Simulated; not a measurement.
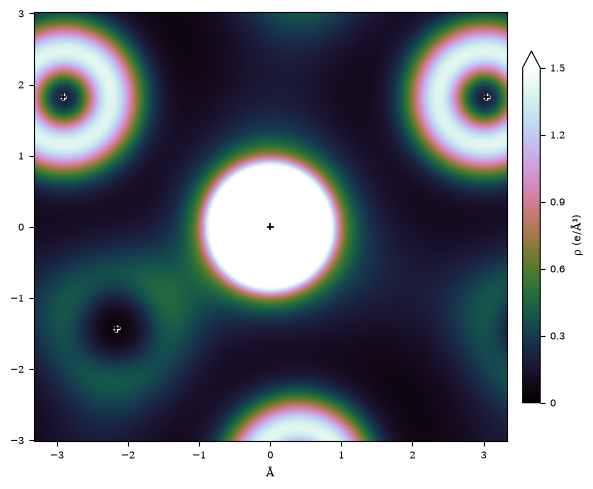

The valence pseudo-density on a plane through atoms (crosses mark nuclei in the plane).

Level of theory: Kohn-Sham DFT of a periodic cell, PBE, built-in PAW.

Candidates:
A. BaSi₃Pt, a = 4.44 Å, b = 4.44 Å, c = 5.95 Å, α = 111.89°, β = 111.89°, γ = 90.00°. Space group P1; a structure from a database of computed crystals, not necessarily the ambient phase; changed on purpose from its base cell (atoms moved at random by about 0.05 A); not relaxed (largest force 0.5 eV/Å).
B. SrSn₂As₂, a = 4.15 Å, b = 4.15 Å, c = 26.37 Å, α = 90.00°, β = 90.00°, γ = 120.00°. Space group R3m; not relaxed (largest force 0.4 eV/Å); computed pressure about 5 GPa in this cell.
C. Tl, a = 3.96 Å, b = 3.96 Å, c = 3.96 Å, α = 90.00°, β = 90.00°, γ = 90.00°. Space group Im-3m; a cell that goes back to a database of computed crystals (as listed there, or changed since), not necessarily the ambient phase.

Q: Which system is this?

A: Candidate A: BaSi₃Pt on the (11̄0) plane of the conventional cell, which holds Pt, Ba and Si. Ba–Pt (3.44 Å): ρ is about 0.13 e/Å³ halfway.

Run times: 3 timed runs behind this (PBE single point) took 2.2 to 61 s of wall time each, on 1 to 2 threads of various Arm Neoverse and Intel Xeon processors. Launch command of the longest: `dft run input.yaml --threads 2 --pin off --max-ram 5120MiB --backend cpu --events-out ev --progress --plain --runs-dir out`. The hosts were shared, and the program was a development build.
